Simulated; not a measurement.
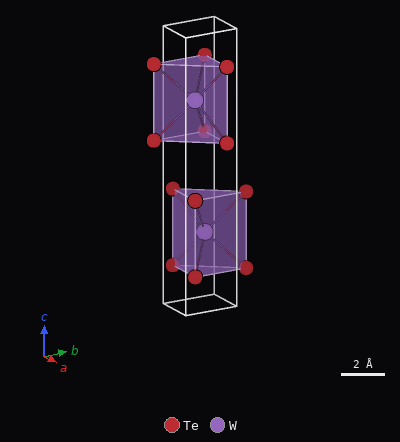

**Figure 1.** The structure (polyhedral view of the cell of the calculation, seen slightly off an axis; polyhedra are completed across the faces of the cell).

## Single-point calculation, with input and output: WTe₂

The run: single-point calculation of WTe₂ (6 atoms in the cell). Method and program: DFT, PBE, dispersion d3bj, plane waves, PAW, no spin polarisation.

The structure derives from a Materials Project entry.

Input:
```yaml
crystal:
  lattice:
    - [3.4998984036, 0.0, 0.0]
    - [-1.7499492018, 3.0310009282, 0.0]
    - [0.0, 0.0, 13.1243857179]
  atoms:
    - { symbol: Te, position: [0.3333333333, 0.6666666667, 0.887750482] }
    - { symbol: Te, position: [0.6666666667, 0.3333333333, 0.112249518] }
    - { symbol: Te, position: [0.6666666667, 0.3333333333, 0.387750482] }
    - { symbol: Te, position: [0.3333333333, 0.6666666667, 0.612249518] }
    - { symbol: W, position: [0.3333333333, 0.6666666667, 0.25] }
    - { symbol: W, position: [0.6666666667, 0.3333333333, 0.75] }
basis:
  ecutwfc: 420
kpoints:
  mp_grid: { grid: [12, 12, 2] }
hamiltonian:
  xc: pbe
  dispersion: d3bj
scf:
  occupations: { method: gaussian, width: 0.02 }
  convergence: { dr2_threshold: 1.0e-06 }
output:
  forces: true
  eigenvalues: true
  stress: true
```

Machine: 1 thread of Arm Neoverse V2, 24 GiB of memory available, shared host.

Launched with:
```bash
dft run input.yaml --threads 1 --pin off --max-ram 2560MiB --backend cpu --events-out ev --progress --plain --runs-dir out
```

What the program printed:
```
Warning: scf.convergence.dr2_threshold = 1e-6 eV is looser than this run's default, which is 1e-7 eV or tighter. The error in the forces grows as the threshold's square root, so leave the key out unless less accurate forces are enough
Warning: output.stress: scf.convergence.dr2_threshold = 1e-6 eV is looser than the 6e-10 eV advised for a printed stress (1e-10 eV for each atom of the cell: 6). What an SCF threshold leaves in a stress goes as its square root, and in the free energy as the threshold itself, and one threshold admits the most on a small cell: of the crystals measured, under no hybrid functional and no lock of the moments, on runs that ended without the residual-converged pass, on stresses that held no estimate of that error, the worst erred by over 100 MPa in a component at 1e-7 eV an atom and by under 5 at 1e-10. Set scf.convergence.dr2_threshold to 6e-10 eV or tighter. The threshold is an SCF's pass mark: one that does not reach it within its budget of iterations ends unconverged, or closes short of it on a stop that the run arms, and scf.convergence.dr2_threshold's page says what that costs each kind of run
Engine: dft, aarch64-unknown-linux-gnu
Pseudopotentials: kind: paw
Pseudopotential: Te, paw, valence charge 16, recommended cutoff 420 eV (normal), Te.paw
Pseudopotential: W, paw, valence charge 14, recommended cutoff 420 eV (normal), W.paw
Functional definition: PBE
  parameter kappa = 0.804
  parameter beta = 0.06672455060314922
  exchange = pbe_x(kappa = kappa, mu = beta*pi^2/3)
  correlation = pbe_c(beta = beta)
Crystal: 6 atoms, lattice volume = 139.226 Å³
Basis set: ecut = 420 eV, 2713 PW (Γ), exchange–correlation on 48×48×180 points (8 copies of the dense FFT grid, shifted against one another)
Bands: 56, of which v1, the nominal top of the filled ones, is band 46 counted from 1 (45 counted from 0)
Symmetry: 24 space group operations
Space group: P63/mmc (ITA 194), of the structure as read, at distance tolerance 5.2e-5 Å
k-points: 38 of 288
Non-local potential: Te, projectors of the file, l = 0: 2, l = 1: 2, l = 2: 2, l = 3: 2
Non-local potential: W, projectors of the file, l = 0: 3, l = 1: 2, l = 2: 2, l = 3: 1
PAW form: soft (Blöchl's): semilocal exchange-correlation on the pseudo side does not see the compensation charge
PAW one-centre angular grid: Te, 590 points (default); XC on 64 Gauss nodes
PAW one-centre angular grid: W, 590 points (default); XC on 64 Gauss nodes
Initial density: superposition of atomic densities (neutral atoms: chi_scale 0, normalization atom), corrected by the library's trained network
Initial wavefunctions: pseudopotential atomic-orbital guess
Functional: x = pbe(κ = 0.804, μ = 0.2195149727645171), c = pbe(β = 0.06672455060314922)
SCF iter   1: F=—  HF=-48692.915913 eV  |F-HF|=—  |Δ(HF+E_count)|=         —  Δρ=4.45e-3  dr2=3.01e-2  ethr=1.77e-3  ⟨swp⟩=7.4  Hψ=9359  notcnv=0  defer=2
preconditioner: auto → Resta (q_TF=auto, 2.546 Å⁻¹)  ε∞=6.7  [insulator: Δε(μ)=0.542 eV  Ē_g=7.928 eV  σ=0.020 eV  W_gap=1.00  n_scr=52 (ndim 8)  ℏωp=18.9 eV  f_vac=0.005  D(μ)=0.00/eV (n_scr^D=0)  ε∞_Penn≈6.7]
SCF iter   2: F=—  HF=-48692.920507 eV  |F-HF|=—  |Δ(HF+E_count)|=   4.59e-3  Δρ=2.54e-3  dr2=6.91e-3  ethr=3.27e-5  ⟨swp⟩=2.1  Hψ=2987  notcnv=0  defer=109
SCF iter   3: F=—  HF=-48692.923655 eV  |F-HF|=—  |Δ(HF+E_count)|=   3.15e-3  Δρ=3.42e-4  dr2=1.35e-4  ethr=7.51e-6  ⟨swp⟩=2.0  Hψ=2822  notcnv=0  defer=71
automatic band count: iteration 3 solves 55 bands in place of 56: the levels show a gap, and the empty bands left out lie too high to hold charge; the band table lists the bands solved (type scf.n_extra_bands for more)
SCF iter   4: F=—  HF=-48692.923712 eV  |F-HF|=—  |Δ(HF+E_count)|=   5.74e-5  Δρ=6.43e-5  dr2=6.24e-6  ethr=1.47e-7  ⟨swp⟩=2.0  Hψ=2562  notcnv=0  defer=71
iter 5 did not close the SCF: its close was put off for the readings that it lacked (scf_convergence_deferred on its scf_iter line)
SCF iter   5: F=-48692.923719 eV  HF=-48692.923718 eV  |F-HF|=5.17e-7  |Δ(HF+E_count)|=   6.37e-6  Δρ=2.17e-5  dr2=7.33e-7  ethr=6.78e-9  ⟨swp⟩=2.0  Hψ=2697  notcnv=0  defer=71
SCF iter   6: F=-48692.923719 eV  HF=-48692.923719 eV  |F-HF|=1.98e-8  |Δ(HF+E_count)|=   6.23e-7  Δρ=4.88e-6  dr2=3.99e-8  ethr=7.96e-10  ⟨swp⟩=7.4  Hψ=8152  notcnv=0
SCF 1 converged in 6 iterations: F = -48692.923719 eV  dr2 = 3.99e-8
  greatest PAW one-centre occupation: 0.999 electrons in one spin orbital (limit 2), on the W atom at site 5 (counted from 0), in its partial waves of l = 0
SCF converged after 6 iterations
Free energy (F): -48692.923719 eV
Harris-Foulkes:  -48692.923719 eV  (|F-HF|=1.98e-8)
Internal energy: -48692.923719 eV  (E = F + TS)
E sigma→0 (E₀):  -48692.923719 eV
Fermi energy:    14.850211 eV
--- Per-component energies (eV) ---
  E_band       = -1082.200238
  E_kinetic    = 1631.897826
  E_local      = -5972.961383  (includes V_loc(G=0)·N_el)
  E_nonlocal   = -1236.293065
  E_hartree    = 3584.022103
  E_xc         = -1034.529862
  E_vxc        = -899.193750  (∫ρ·V_xc dr)
  E_paw        = -35777.064610  (= ΣΔE_a)
  E_vpaw       = -1773.701564  (= ΣTr[D̂ρ^β])
  E_aug_tail   = -0.000898  (compensation charges beyond the density's cutoff)
  E_ewald      = -9884.542533
  E_disp       = -3.451297  (pairwise vdW)
  E_smearing   = -0.000000  (= −TS)
  E_closure    = -0.000000  (closes the sum)
  Σ components = -48692.923719   (vs F -48692.923719, Δ=0.00e0)
--- Forces (eV/Å), atoms counted from 1 ---
  atom   1  Te     0.00000000     0.00000000    -0.00050208
  atom   2  Te    -0.00000000    -0.00000000     0.00050208
  atom   3  Te     0.00000000    -0.00000000    -0.00050208
  atom   4  Te     0.00000000     0.00000000     0.00050208
  atom   5  W     -0.00000000     0.00000000     0.00000000
  atom   6  W      0.00000000    -0.00000000     0.00000000
  max |Σ_I F_I| component: 4.63e-18 eV/Å
--- Stress (GPa, compression-positive) ---
        1.116276       0.000000       0.000000
       -0.000000       1.116276       0.000000
        0.000000       0.000000       4.711753
  P = ⅓ Tr σ = 2.3148 GPa (23.148 kbar)
--- Band table (eV; the first three rows and the last of 38) ---
  k-point 0: bands = ["-59.5971", "-59.5971", "-23.8771", "-23.8770", "-23.8503", "-23.8503", "-23.8503", "-23.8503", "-22.4873", "-22.4873", "-22.4860", "-22.4860", "-22.4738", "-22.4738", "-22.4730", "-22.4730", "-22.4389", "-22.4389", "-22.4327", "-22.4323", "-22.4323", "-22.4302", "-22.4234", "-22.4215", "-22.4215", "-22.4209", "-22.4170", "-22.4170", "0.5663", "1.1807", "1.5307", "2.5680", "7.3451", "9.4160", "10.6089", "12.3314", "12.3314", "12.3741", "12.3741", "13.1841", "13.2480", "13.2480", "13.3540", "13.3540", "14.5740", "14.5893", "17.1959", "17.1959", "17.3130", "17.3130", "17.4455", "17.4455", "17.8892", "17.8892", "19.6163"]
  k-point 1: bands = ["-59.5971", "-59.5971", "-23.8770", "-23.8770", "-23.8503", "-23.8503", "-23.8503", "-23.8503", "-22.4867", "-22.4867", "-22.4867", "-22.4867", "-22.4734", "-22.4734", "-22.4734", "-22.4734", "-22.4360", "-22.4360", "-22.4360", "-22.4360", "-22.4316", "-22.4316", "-22.4220", "-22.4220", "-22.4189", "-22.4189", "-22.4189", "-22.4189", "0.7626", "0.7626", "2.1423", "2.1423", "8.1149", "8.1149", "12.1276", "12.1276", "12.3517", "12.3517", "12.3517", "12.3517", "13.3016", "13.3016", "13.3016", "13.3016", "14.5857", "14.5857", "17.2150", "17.2150", "17.2150", "17.2150", "17.7037", "17.7037", "17.7037", "17.7037", "19.9716"]
  k-point 2: bands = ["-59.5968", "-59.5968", "-23.8788", "-23.8787", "-23.8571", "-23.8570", "-23.8525", "-23.8524", "-22.4858", "-22.4855", "-22.4845", "-22.4844", "-22.4745", "-22.4739", "-22.4729", "-22.4721", "-22.4391", "-22.4375", "-22.4323", "-22.4315", "-22.4312", "-22.4308", "-22.4224", "-22.4213", "-22.4208", "-22.4201", "-22.4183", "-22.4162", "0.6729", "1.2867", "1.6096", "2.6288", "7.4697", "9.5334", "10.5657", "12.0387", "12.1117", "12.4096", "12.4689", "12.9121", "13.0836", "13.2079", "13.2180", "13.2906", "14.3803", "14.5761", "16.9512", "17.0019", "17.0664", "17.1184", "17.2479", "17.3023", "17.6351", "17.7196", "20.1447"]
  k-point 37: bands = ["-59.5927", "-59.5927", "-23.9330", "-23.9330", "-23.9165", "-23.9165", "-23.9046", "-23.9046", "-22.4749", "-22.4749", "-22.4736", "-22.4736", "-22.4704", "-22.4704", "-22.4597", "-22.4597", "-22.4428", "-22.4428", "-22.4424", "-22.4424", "-22.4112", "-22.4112", "-22.4081", "-22.4081", "-22.4059", "-22.4059", "-22.3954", "-22.3954", "3.5146", "3.5146", "3.7198", "3.7198", "8.9040", "8.9040", "9.1195", "9.1195", "9.9904", "9.9904", "9.9918", "9.9918", "11.6157", "11.6157", "12.0733", "12.0733", "14.0539", "14.0539", "15.3810", "15.3810", "16.1146", "16.1146", "17.1045", "17.1045", "17.9964", "17.9964", "19.4706"]
```

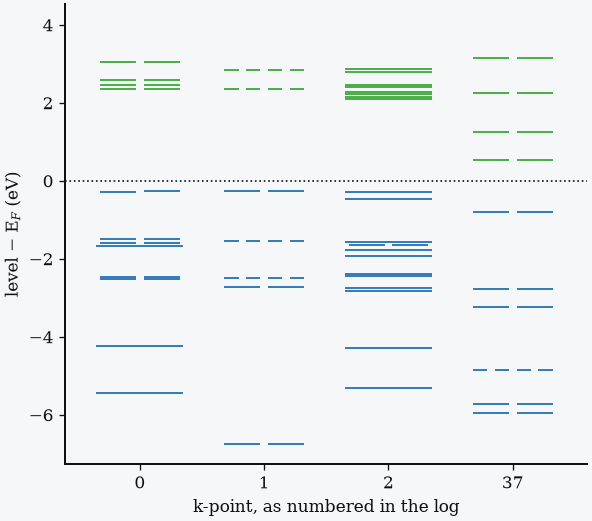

**Figure 2.** Kohn–Sham levels near the Fermi level (dotted) at the few k-points that the log prints; levels within 0.02 eV of each other stand side by side. Among these points the highest filled and lowest empty levels are 0.79 eV apart; the gap on the full mesh, 0.52 eV, has an edge at a point that isn't printed.

Summary:

```json
{"quantity": "outcome", "value": "converged"}
{"quantity": "space group (tolerance 0.01 Å)", "value": "P6₃/mmc (194)"}
{"quantity": "electrons treated", "value": "92"}
{"quantity": "free energy", "value": "−48692.9237 eV"}
{"quantity": "Fermi energy", "value": "14.850 eV"}
{"quantity": "gap on the k-point mesh", "value": "0.52 eV"}
{"quantity": "pressure", "value": "2.31 GPa"}
{"quantity": "largest force (length of the vector)", "value": "0.001 eV/Å"}
{"quantity": "wall time", "value": "11 s"}
{"quantity": "peak memory", "value": "0.51 GiB"}
```

Notes:

Settings chosen away from the usual ones: scf.convergence.dr2_threshold set to 1e-06. The program warns: the SCF threshold is loose for the printed forces; the SCF threshold is looser than advised for the printed stress. Spin–orbit coupling is left out, which matters for W.
